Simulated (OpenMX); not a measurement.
## CdS: 7 runs along one coordinate

System: CdS (2 atoms in the cell).
Method: Kohn-Sham DFT of a periodic cell, PBE, OpenMX 2013 PBE set, no spin polarisation (OpenMX 3.8.5).

The 7 runs differ only in the geometry, by an even scaling of the cell at fixed fractional positions. The structure derives from a Materials Project entry.

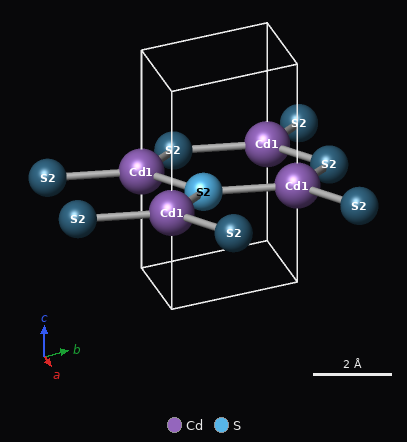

Figure 1. The structure of run 4 (ball-and-stick view of the cell of the calculation, seen slightly off an axis; neighbours outside the cell are drawn fainter; atoms are numbered from 1 in the order of the input).

## Input of run 4
```
System.CurrrentDirectory             ./
System.Name                          CdS
DATA.PATH                            ./DFT_DATA13
level.of.stdout                      1
level.of.fileout                     0
Species.Number                       2
<Definition.of.Atomic.Species
  Cd  Cd7.0-s3p2d2           Cd_PBE13
  S   S7.0-s2p2d1f1          S_PBE13
Definition.of.Atomic.Species>

Atoms.Number                         2
Atoms.SpeciesAndCoordinates.Unit     FRAC
<Atoms.SpeciesAndCoordinates
    1  Cd    0.0000000000    0.0000000000    0.4426919200   6.000  6.000
    2  S     0.6666666667    0.3333333333    0.4343080800   3.000  3.000
Atoms.SpeciesAndCoordinates>

Atoms.UnitVectors.Unit               Ang
<Atoms.UnitVectors
     4.2611695877    0.0000000000    0.0000000000
    -2.1305847939    3.6902811128    0.0000000000
     0.0000000000    0.0000000000    5.8041729400
Atoms.UnitVectors>

scf.XcType                           GGA-PBE
scf.SpinPolarization                 off
scf.ElectronicTemperature            580.226
scf.energycutoff                     500.0
scf.maxIter                          100
scf.EigenvalueSolver                 band
scf.Kgrid                            7 7 5
scf.Mixing.Type                      rmm-diisk
scf.Init.Mixing.Weight               0.05
scf.Min.Mixing.Weight                0.001
scf.Max.Mixing.Weight                0.3
scf.Mixing.History                   25
scf.Mixing.StartPulay                8
scf.criterion                        1.0e-8
scf.stress.tensor                    on
MD.Type                              nomd
```

Command:
```bash
openmx CdS.dat -nt 1 > CdS.std
```

Run 5 has the same physical settings and fractional positions; its lattice vectors (Å) are:
```
   4.289390    0.000000    0.000000
  -2.144695    3.714721    0.000000
   0.000000    0.000000    5.842612
```

## Results, with one run withheld

| run | volume per atom (Å³) | free energy per atom, from the lowest run given (meV) | gap on the mesh (eV) |
| --- | --- | --- | --- |
| 1 | 42.897 | 18.34 | 1.91 |
| 2 | 43.810 | 8.21 | 1.86 |
| 3 | 44.722 | 2.21 | 1.77 |
| 4 | 45.635 | 0.00 | 1.67 |
| 5 | 46.548 | ? | ? |
| 6 | 47.460 | 5.31 | 1.49 |
| 7 | 48.373 | 12.16 | 1.40 |

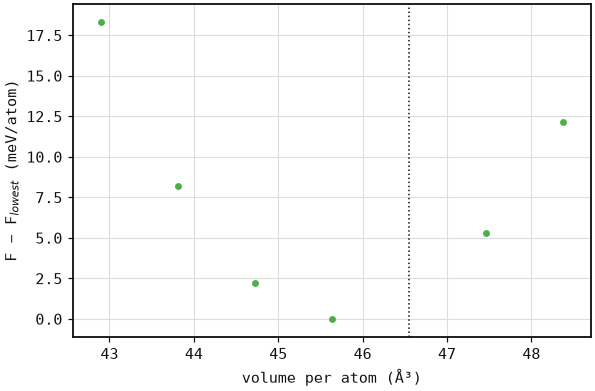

Figure 2. Free energy per atom of the runs given; the dotted line marks run 5.

What should run 5 give?

A cubic polynomial in V^(−2/3) (the Birch–Murnaghan form), fitted to the 6 runs given, misses them by at most 0.02 meV per atom. With x = V^(−2/3) − 0.07856 Å⁻², it reads F = 0.21713 + 1234.6 x + 1.5366e+06 x² + 4.4494e+06 x³ (meV per atom). At run 5 it gives 1.15 meV per atom, and the run itself gives 1.17. The fit has its minimum at 45.766 Å³ per atom, where V d²F/dV² gives 29.1 GPa. Cell shape and fractional positions are held, so this is the stiffness under even scaling; the relaxed bulk modulus wasn't computed and can be far lower in a crystal of layers, chains or molecules like this one. The gap on the mesh goes, without turning, from 1.91 eV in run 1 to 1.40 eV in run 7; run 5 has 1.58 eV. These are gaps of this functional on this mesh, which can miss the band edges; they aren't the measured gap.

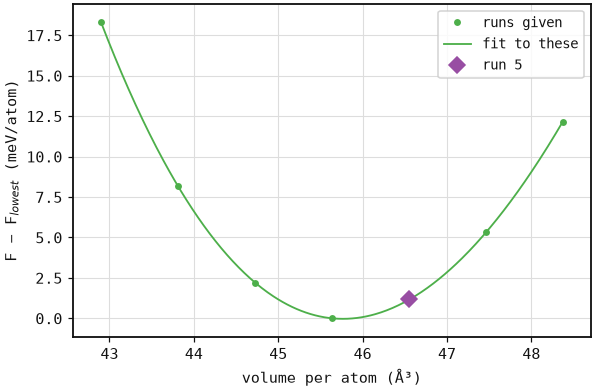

Figure 3. The fit and the withheld run.

## Some lines of the output (run 5)
```
[...]
  Cell_Volume =    628.239577575327 (Bohr^3)
        Total energy (Hartree) at MD = 1
   kloop=0
   kloop=1
   kloop=122
```

Notes: With a small basis of atomic orbitals these values can differ much from converged plane-wave results.

Run times: 7 timed runs behind this (PBE single point; inputs of 2 atoms) needed 41 to 50 s of wall time each (median 47 s), on one thread of Arm Neoverse V1. The hosts were shared with other jobs.
